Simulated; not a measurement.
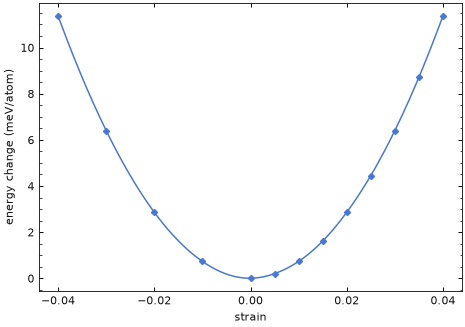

The plot gives the computed energy change against strain.

Calculation: homogeneous strain of a crystal along one Voigt pattern with engineering shear, fractional coordinates fixed, by plane-wave density functional theory with PAW datasets, free energies less that of the undisturbed cell; scalar-relativistic. Level: PBE, no spin polarisation.

> For which of these solids was it computed?
A. AlN, F-43m (No. 216), 10.7 Å³/atom, strain pattern [0, 0, 0, 0, 0, 1]
B. Ti, Im-3m (No. 229), 17.3 Å³/atom, strain pattern [1, 0, 0, 0, 0, 0]
C. CoPdO₂, R-3m (No. 166), 10.5 Å³/atom, strain pattern [1, 1, 0, 0, 0, 0]

A, AlN: energy change from 0.00 meV/atom to 11.37 meV/atom. The others give: CoPdO₂, energy change from 0.00 meV/atom to 13.00 meV/atom; Ti, energy change from 0.00 meV/atom to 57.85 meV/atom.

For CoPdO₂, limits of the calculation: no spin polarisation, a magnetic state may lie lower.

Time and hardware: 26 of the runs behind this (PBE single point) took 1.1 to 64 s of wall time each (median 8.8 s), on one thread of AMD EPYC 7R13 (Zen 3) or AMD EPYC 7R43 (Zen 3). The hosts were shared, so the times are rough. The program was a development build.
